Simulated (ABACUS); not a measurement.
## Geometry relaxation, with input and output: C (part 2 of 2)

Continued. System: C (Fd-3m, 2 atoms in the cell). Method: Kohn-Sham DFT of a periodic cell, OLYP, SPMS ONCV 1.0 PBE, no spin polarisation (ABACUS 3.10.1); cutoff 1115.67 eV, 10×10×10 k-mesh, fermi-dirac of 0.05 eV. The structure derives from an entry of the Crystallography Open Database.

Geometry of the input (Å; fractional positions):
```
0.0000  1.7834  1.7834
1.7834  0.0000  1.7834
1.7834  1.7834  0.0000
C  0.2500  0.2500  0.2500
C  0.0000  0.0000  0.0000
```

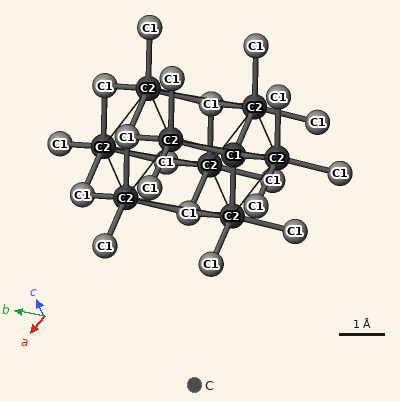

**Figure 1.** The geometry at step 5 of the log (ball-and-stick view of the cell of the calculation, seen at an oblique angle; neighbours outside the cell are drawn fainter; atoms are numbered from 1 in the order of the input).

## The program's output, continued
```
(for optimal symmetric configuration:)
                             BRAVAIS TYPE = 3
                     BRAVAIS LATTICE NAME = 03. Cubic F (face-centered)
                                    ibrav = 3
                                    IBRAV = 3
                                  BRAVAIS = FACE CENTERED CUBIC
                       LATTICE CONSTANT A = 3.53868
Original cell was already a primitive cell.
                        ROTATION MATRICES = 48
              PURE POINT GROUP OPERATIONS = 24
                   SPACE GROUP OPERATIONS = 48
                                       C2 = 3
                                       C3 = 8
                                       C4 = 0
                                       C6 = 0
                                       S1 = 6
                                       S3 = 0
                                       S4 = 6
                                       S6 = 0
                              POINT GROUP = T_d
               POINT GROUP IN SPACE GROUP = O_h

 SETUP K-POINTS
                                    nspin = 1
                   Input type of k points = Monkhorst-Pack(Gamma)
                                   nkstot = 1000
                       right hand lattice = 1
(for reciprocal lattice: )
                             BRAVAIS TYPE = 2
                     BRAVAIS LATTICE NAME = 02. Cubic I (body-centered)
                                    ibrav = 2
                       right hand lattice = 1
(for k-lattice: )
                             BRAVAIS TYPE = 2
                     BRAVAIS LATTICE NAME = 02. Cubic I (body-centered)
                                    ibrav = 2
                       right hand lattice = 1
                        ROTATION MATRICES = 48
                               nkstot_ibz = 47
K-POINTS REDUCTION ACCORDING TO SYMMETRY
     IBZ    DIRECT_X    DIRECT_Y    DIRECT_Z  WEIGHT  ibz2bz
       1  0.00000000  0.00000000  0.00000000  0.0010       0
       2  0.10000000  0.10000000  0.10000000  0.0080       1
       3  0.20000000  0.20000000  0.20000000  0.0080       2
       4  0.30000000  0.30000000  0.30000000  0.0080       3
       5  0.40000000  0.40000000  0.40000000  0.0080       4
       6  0.50000000  0.50000000  0.50000000  0.0040       5
       7  0.10000000  0.10000000  0.00000000  0.0060      11
       8  0.20000000  0.20000000  0.10000000  0.0240      12
       9  0.30000000  0.30000000  0.20000000  0.0240      13
      10  0.40000000  0.40000000  0.30000000  0.0240      14
      11  0.50000000  0.50000000  0.40000000  0.0240      15
      12  0.50000000  0.40000000  0.40000000  0.0240      16
      13  0.40000000  0.30000000  0.30000000  0.0240      17
      14  0.30000000  0.20000000  0.20000000  0.0240      18
      15  0.10000000  0.10000000  0.20000000  0.0120      19
      16  0.20000000  0.20000000  0.00000000  0.0060      22
      17  0.30000000  0.30000000  0.10000000  0.0240      23
      18  0.40000000  0.40000000  0.20000000  0.0240      24
      19  0.50000000  0.50000000  0.30000000  0.0240      25
      20 -0.40000000  0.40000000  0.40000000  0.0240      26
      21  0.50000000  0.30000000  0.30000000  0.0240      27
      22  0.40000000  0.20000000  0.20000000  0.0120      28
      23  0.30000000  0.30000000  0.00000000  0.0060      33
      24  0.40000000  0.40000000  0.10000000  0.0240      34
      25  0.50000000  0.50000000  0.20000000  0.0240      35
      26 -0.30000000  0.40000000  0.40000000  0.0240      36
      27 -0.40000000  0.30000000  0.30000000  0.0120      37
      28  0.40000000  0.40000000  0.00000000  0.0060      44
      29  0.50000000  0.50000000  0.10000000  0.0240      45
      30 -0.20000000  0.40000000  0.40000000  0.0120      46
[... 17 further k points ...]

                               nkstot now = 47
[... K-POINTS DIRECT COORDINATES: 47 rows ...]

           k-point number in this process = 12
       minimum distributed K point number = 11
[... stars of the k points ...]

[... K-POINTS CARTESIAN COORDINATES: 12 rows ...]

[... K-POINTS DIRECT COORDINATES: 12 rows ...]

 SETUP PLANE WAVES FOR WAVE FUNCTIONS
     energy cutoff for wavefunc (unit:Ry) = 82
              fft grid for wave functions = [ 27, 27, 27 ]
                    number of plane waves = 1243
                         number of sticks = 151

 PARALLEL PW FOR WAVE FUNCTIONS
     PROC   COLUMNS(POT)             PW
        1            151           1243
 --------------- sum -------------------
        1            151           1243

 SETUP NONLOCAL PSEUDOPOTENTIALS IN PLANE WAVE BASIS
 C non-local projectors:
 projector 1 L=0
 projector 2 L=0
 projector 3 L=1
 projector 4 L=1
      TOTAL NUMBER OF NONLOCAL PROJECTORS = 16

 Init Non-Local PseudoPotential table :
 Init Non-Local-Pseudopotential done.

                                     npwx = 960

 Make real space PAO into reciprocal space.
       max mesh points in Pseudopotential = 1001
     dq(describe PAO in reciprocal space) = 0.01
                                    max q = 1091

 number of pseudo atomic orbitals for C is 2
WARNING: norm of atomic wavefunction # 2 of atomic type C is 0.999989, renormalized

 -------------------------------------------
 SELF-CONSISTENT
 -------------------------------------------
                                 init_chg = atomic

 PW ALGORITHM --------------- ION=   1  ELEC=   1--------------------------------

 Density error is 0.12578255219
                          Error Threshold = 0.01
----------------------------------------------------------
     Energy           Rydberg                 eV
----------------------------------------------------------
 E_KohnSham     -24.0662810371       -327.4385517741
 E_Harris       -23.6151604548       -321.3007413702
 E_Fermi        1.0943404829         14.8892661200
----------------------------------------------------------

 PW ALGORITHM --------------- ION=   1  ELEC=   2--------------------------------

 Density error is 0.0059497413141
                          Error Threshold = 0.00157228190237
----------------------------------------------------------
     Energy           Rydberg                 eV
----------------------------------------------------------
 E_KohnSham     -24.0725114798       -327.5233212962
 E_Harris       -23.9617753825       -326.0166793979
 E_Fermi        1.1735544423         15.9670273289
----------------------------------------------------------

 PW ALGORITHM --------------- ION=   1  ELEC=   3--------------------------------

 Density error is 0.000111403905173
                          Error Threshold = 7.43717664262e-05
----------------------------------------------------------
     Energy           Rydberg                 eV
----------------------------------------------------------
 E_KohnSham     -24.0733738107       -327.5350539098
 E_Harris       -24.0685464724       -327.4693746023
 E_Fermi        1.1940099370         16.2453386124
----------------------------------------------------------

 PW ALGORITHM --------------- ION=   1  ELEC=   4--------------------------------

 Density error is 4.39833783646e-06
                          Error Threshold = 1.39254881466e-06
----------------------------------------------------------
     Energy           Rydberg                 eV
----------------------------------------------------------
 E_KohnSham     -24.0734117394       -327.5355699556
 E_Harris       -24.0719524536       -327.5157153543
 E_Fermi        1.1946062094         16.2534513146
----------------------------------------------------------

 PW ALGORITHM --------------- ION=   1  ELEC=   5--------------------------------

 Density error is 2.15700943338e-07
                          Error Threshold = 5.49792229558e-08
----------------------------------------------------------
     Energy           Rydberg                 eV
----------------------------------------------------------
 E_KohnSham     -24.0734132112       -327.5355899802
 E_Harris       -24.0733294015       -327.5344496910
 E_Fermi        1.1949527541         16.2581662966
----------------------------------------------------------

 PW ALGORITHM --------------- ION=   1  ELEC=   6--------------------------------

 Density error is 5.44532279363e-10
                          Error Threshold = 2.69626179173e-09
----------------------------------------------------------
     Energy           Rydberg                 eV
----------------------------------------------------------
 E_KohnSham     -24.0734134231       -327.5355928633
 E_KS(sigma->0) -24.0734134231       -327.5355928633
 E_Harris       -24.0734304683       -327.5358247752
 E_band         2.6777971197         36.4332989154
 E_one_elec     8.5017393872         115.6720985773
 E_Hartree      1.9335039774         26.3066711984
 E_xc           -8.7311754541        -118.7937364133
 E_Ewald        -25.7774813336       -350.7206262256
 E_entropy(-TS) 0.0000000000         0.0000000000
 E_descf        0.0000000000         0.0000000000
 E_exx          0.0000000000         0.0000000000
 E_Fermi        1.1949986030         16.2587901025
----------------------------------------------------------

 charge density convergence is achieved
 final etot is -327.53559286 eV
 EFERMI = 16.258790102 eV

 STATE ENERGY(eV) AND OCCUPATIONS    NSPIN == 1
 1/12 kpoint (Cartesian) = 0.0000 0.0000 0.0000 (941 pws)
       1       -8.08899     0.00200000
       2        13.6589     0.00200000
       3        13.6589     0.00200000
       4        13.6589     0.00200000
       5        19.3610    2.26848e-30
       6        19.3610    2.26848e-30
       7        19.3610    2.26848e-30
       8        27.5628        0.00000

 2/12 kpoint (Cartesian) = 0.028259 0.028259 0.028259 (932 pws)
       1       -7.80881      0.0160000
       2        11.9584      0.0160000
       3        13.2006      0.0160000
       4        13.2006      0.0160000
       5        19.9617    1.09842e-34
       6        19.9617    1.09842e-34
       7        20.3528    4.40218e-38
       8        27.7798        0.00000

 3/12 kpoint (Cartesian) = 0.056518 0.056518 0.056518 (920 pws)
       1       -6.97321      0.0160000
       2        8.70930      0.0160000
       3        12.3015      0.0160000
       4        12.3015      0.0160000
       5        21.1207    9.42002e-45
       6        21.1207    9.42002e-45
       7        21.6592    1.97922e-49
       8        28.3843        0.00000

 4/12 kpoint (Cartesian) = 0.084777 0.084777 0.084777 (938 pws)
       1       -5.60185      0.0160000
       2        5.26498      0.0160000
       3        11.4899      0.0160000
       4        11.4899      0.0160000
       5        21.9679    4.12769e-52
       6        21.9679    4.12769e-52
       7        22.4418    3.15835e-56
       8        29.1347        0.00000

 5/12 kpoint (Cartesian) = 0.11304 0.11304 0.11304 (941 pws)
       1       -3.76545      0.0160000
       2        2.08928      0.0160000
       3        10.9644      0.0160000
       4        10.9644      0.0160000
       5        22.2725    9.32136e-55
       6        22.2725    9.32136e-55
       7        22.8201    1.63400e-59
       8        29.6434        0.00000

 6/12 kpoint (Cartesian) = 0.14130 0.14130 0.14130 (960 pws)
       1       -2.22287     0.00800000
       2      0.0869260     0.00800000
       3        10.7849     0.00800000
       4        10.7849     0.00800000
       5        22.3146    2.01094e-55
       6        22.3146    2.01094e-55
       7        22.9329    8.55580e-61
       8        29.7861        0.00000

[... levels at 6 further k points ...]

------------------------------------------------------------------------------------------
 TOTAL-FORCE (eV/Angstrom)
------------------------------------------------------------------------------------------
                        C1         0.0000000000         0.0000000000         0.0000000000
                        C2         0.0000000000         0.0000000000         0.0000000000
------------------------------------------------------------------------------------------

----------------------------------------------------------------
 TOTAL-STRESS (KBAR)
----------------------------------------------------------------
        -0.1666245747        -0.0000000000         0.0000000000
        -0.0000000000        -0.1666245747         0.0000000000
        -0.0000000000         0.0000000000        -0.1666245747
----------------------------------------------------------------
 TOTAL-PRESSURE: -0.166625 KBAR

 --------------------------------------------
 !FINAL_ETOT_IS -327.5355928632678228 eV
 --------------------------------------------
```

## File opt.log
```
      Step          Energy          fmax
FIRE:    0     -327.527275        0.364760
FIRE:    1     -327.530728        0.281954
FIRE:    2     -327.534597        0.133261
FIRE:    3     -327.535390        0.049422
FIRE:    4     -327.535408        0.046481
FIRE:    5     -327.535439        0.040777
FIRE:    6     -327.535499        0.032795
FIRE:    7     -327.535535        0.022732
FIRE:    8     -327.535566        0.011373
FIRE:    9     -327.535593        0.000576
```

## Standard output
```
ABACUS v3.10.1

               Atomic-orbital Based Ab-initio Computation at UStc

192

 dft_functional readin is: GGA_X_OPTX+GGA_C_LYP
 dft_functional in pseudopot file is: PBE
 Please make sure this is what you need

 OPTX untested please test, UNIFORM GRID DIM        : 27 * 27 * 27
 UNIFORM GRID DIM(BIG)   : 27 * 27 * 27

 OPTX untested please test,func,idGGA_X_OPTX 110
func,idGGA_C_LYP 131

 ---------------------------------------------------------
 Self-consistent calculations for electrons
 ---------------------------------------------------------
 SPIN    KPOINTS         PROCESSORS  THREADS
 1       47              4           4
 ---------------------------------------------------------
 Use plane wave basis
 ---------------------------------------------------------
 ELEMENT NATOM       XC
 C       2
 ---------------------------------------------------------
 Initial plane wave basis and FFT box
 ---------------------------------------------------------
 -------------------------------------------
 SELF-CONSISTENT :
 -------------------------------------------
 START CHARGE      : atomic
 ITER       ETOT/eV          EDIFF/eV         DRHO
 DA1     -3.27438552e+02   0.00000000e+00   1.2578e-01
 DA2     -3.27523321e+02  -8.47695220e-02   5.9497e-03
 DA3     -3.27535054e+02  -1.17326136e-02   1.1140e-04
 DA4     -3.27535570e+02  -5.16045798e-04   4.3983e-06
 DA5     -3.27535590e+02  -2.00245634e-05   2.1570e-07
 DA6     -3.27535593e+02  -2.88310026e-06   5.4453e-10
----------------------------------------------------------------
 TOTAL-STRESS (KBAR)
----------------------------------------------------------------
        -0.1666245747        -0.0000000000         0.0000000000
        -0.0000000000        -0.1666245747         0.0000000000
        -0.0000000000         0.0000000000        -0.1666245747
----------------------------------------------------------------
 TOTAL-PRESSURE: -0.166625 KBAR
```

## Trajectory as extended XYZ (Å, eV, eV/Å), 10 frames, from step=0 to step=9
```
2
Lattice="0.0000 1.7834 1.7834 1.7834 0.0000 1.7834 1.7834 1.7834 0.0000" Properties=species:S:1:pos:R:3:forces:R:3 step=0 energy=-327.52727 pressure_GPa=-10.30
C     0.8917    0.8917    0.8917    0.0000   0.0000   0.0000
C     0.0000    0.0000    0.0000    0.0000   0.0000   0.0000
2
Lattice="0.0000 1.7801 1.7801 1.7801 0.0000 1.7801 1.7801 1.7801 0.0000" Properties=species:S:1:pos:R:3:forces:R:3 step=1 energy=-327.53073 pressure_GPa=-8.01
C     0.8901    0.8901    0.8901    0.0000   0.0000   0.0000
C     0.0000    0.0000    0.0000    0.0000   0.0000   0.0000
2
Lattice="0.0000 1.7744 1.7744 1.7744 0.0000 1.7744 1.7744 1.7744 0.0000" Properties=species:S:1:pos:R:3:forces:R:3 step=2 energy=-327.53460 pressure_GPa=-3.82
C     0.8872    0.8872    0.8872    0.0000   0.0000   0.0000
C     0.0000    0.0000    0.0000    0.0000   0.0000   0.0000
2
Lattice="0.0000 1.7675 1.7675 1.7675 0.0000 1.7675 1.7675 1.7675 0.0000" Properties=species:S:1:pos:R:3:forces:R:3 step=3 energy=-327.53539 pressure_GPa=1.43
C     0.8837    0.8837    0.8837    0.0000   0.0000   0.0000
C     0.0000    0.0000    0.0000    0.0000   0.0000   0.0000
2
Lattice="0.0000 1.7676 1.7676 1.7676 0.0000 1.7676 1.7676 1.7676 0.0000" Properties=species:S:1:pos:R:3:forces:R:3 step=4 energy=-327.53541 pressure_GPa=1.35
C     0.8838    0.8838    0.8838    0.0000   0.0000   0.0000
C     0.0000    0.0000    0.0000    0.0000   0.0000   0.0000
2
Lattice="0.0000 1.7678 1.7678 1.7678 0.0000 1.7678 1.7678 1.7678 0.0000" Properties=species:S:1:pos:R:3:forces:R:3 step=5 energy=-327.53544 pressure_GPa=1.18
C     0.8839    0.8839    0.8839    0.0000   0.0000   0.0000
C     0.0000    0.0000    0.0000    0.0000   0.0000   0.0000
2
Lattice="0.0000 1.7681 1.7681 1.7681 0.0000 1.7681 1.7681 1.7681 0.0000" Properties=species:S:1:pos:R:3:forces:R:3 step=6 energy=-327.53550 pressure_GPa=0.95
C     0.8840    0.8840    0.8840    0.0000   0.0000   0.0000
C     0.0000    0.0000    0.0000    0.0000   0.0000   0.0000
2
Lattice="0.0000 1.7685 1.7685 1.7685 0.0000 1.7685 1.7685 1.7685 0.0000" Properties=species:S:1:pos:R:3:forces:R:3 step=7 energy=-327.53553 pressure_GPa=0.66
C     0.8842    0.8842    0.8842    0.0000   0.0000   0.0000
C     0.0000    0.0000    0.0000    0.0000   0.0000   0.0000
2
Lattice="0.0000 1.7689 1.7689 1.7689 0.0000 1.7689 1.7689 1.7689 0.0000" Properties=species:S:1:pos:R:3:forces:R:3 step=8 energy=-327.53557 pressure_GPa=0.33
C     0.8844    0.8844    0.8844    0.0000   0.0000   0.0000
C     0.0000    0.0000    0.0000    0.0000   0.0000   0.0000
2
Lattice="0.0000 1.7693 1.7693 1.7693 0.0000 1.7693 1.7693 1.7693 0.0000" Properties=species:S:1:pos:R:3:forces:R:3 step=9 energy=-327.53559 pressure_GPa=-0.02
C     0.8847    0.8847    0.8847    0.0000   0.0000   0.0000
C     0.0000    0.0000    0.0000    0.0000   0.0000   0.0000
```

## Results in brief

| quantity | value |
| --- | --- |
| outcome | converged |
| space group (tolerance 0.01 Å) | Fd-3m (227) |
| electrons treated | 8 |
| free energy | −327.5356 eV |
| Fermi energy | 16.259 eV |
| gap on the k-point mesh | 4.42 eV |
| pressure | −0.02 GPa |
| final volume | 11.08 Å³ |
| largest force (length of the vector) at the end | under 0.001 eV/Å |
| final cell | a = 2.502 Å, b = 2.502 Å, c = 2.502 Å, α = 60.00°, β = 60.00°, γ = 60.00° |
| hardware | 4 threads of Intel Xeon (Granite Rapids), 16 GiB of memory available, shared host |
